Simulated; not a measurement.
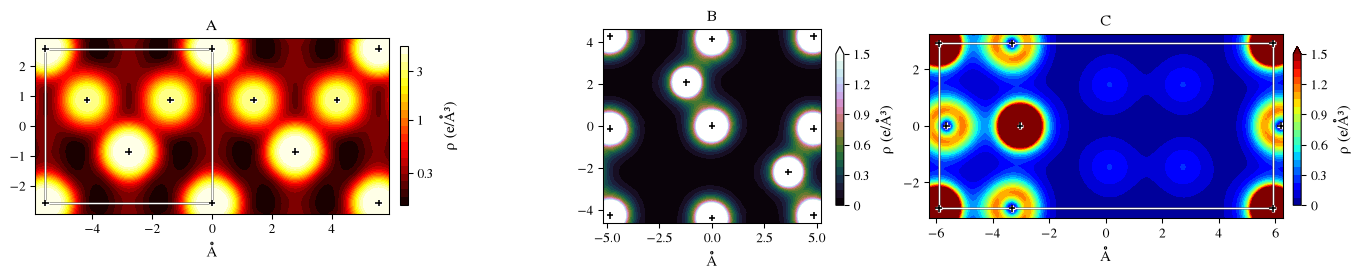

The valence electron density of 3 systems, each on a plane through atoms (crosses mark nuclei in the plane).

Level of theory: DFT PBE, scalar-relativistic, plane waves, PAW.

System 1: NbN, the (110) plane of the conventional cell. Space group P6₃/mmc.

System 2: GeSe₂, the (110) plane of the conventional cell. Space group I-42d; a structure from a database of computed crystals, not necessarily the ambient phase.

System 3: SnS, the (101) plane of the conventional cell. Space group Cmcm.

```cif
data_structure
_symmetry_space_group_name_H-M 'P 1'
_symmetry_Int_Tables_number 1
_cell_length_a 4.1182
_cell_length_b 11.8196
_cell_length_c 4.1191
_cell_angle_alpha 90.000
_cell_angle_beta 90.000
_cell_angle_gamma 90.000
_cell_volume 200.50
loop_
_atom_site_label
_atom_site_type_symbol
_atom_site_fract_x
_atom_site_fract_y
_atom_site_fract_z
_atom_site_occupancy
Sn1 Sn 0.00000 0.12831 0.25000 1
Sn2 Sn 0.50000 0.62831 0.25000 1
Sn3 Sn 0.00000 0.87169 0.75000 1
Sn4 Sn 0.50000 0.37169 0.75000 1
S1 S 0.00000 0.34829 0.25000 1
S2 S 0.50000 0.84829 0.25000 1
S3 S 0.00000 0.65171 0.75000 1
S4 S 0.50000 0.15171 0.75000 1
```

### Which map belongs to which system?

Panel A is system 1, NbN: the plane holds Nb and N. Nb–N (2.21 Å): ρ is about 0.55 e/Å³ halfway. Panel B is system 2, GeSe₂: the plane holds Ge and Se. Ge–Se (2.40 Å): ρ at the midpoint is about 0.58 e/Å³. Panel C is system 3, SnS: the plane holds Sn and S. Sn–S (2.60 Å): ρ is about 0.42 e/Å³ halfway.

Timing: 3 timed runs behind this (PBE cell relaxation; inputs of 4 to 6 atoms) needed 38 to 62 s of wall time each, on 1 to 4 threads of various Arm Neoverse and Intel Xeon processors. Launch command of the longest: `dft run input.yaml --threads 1 --pin off --max-ram 2560MiB --backend cpu --events-out ev --progress --plain --runs-dir out`. The hosts were shared with other jobs. The program was a development build.
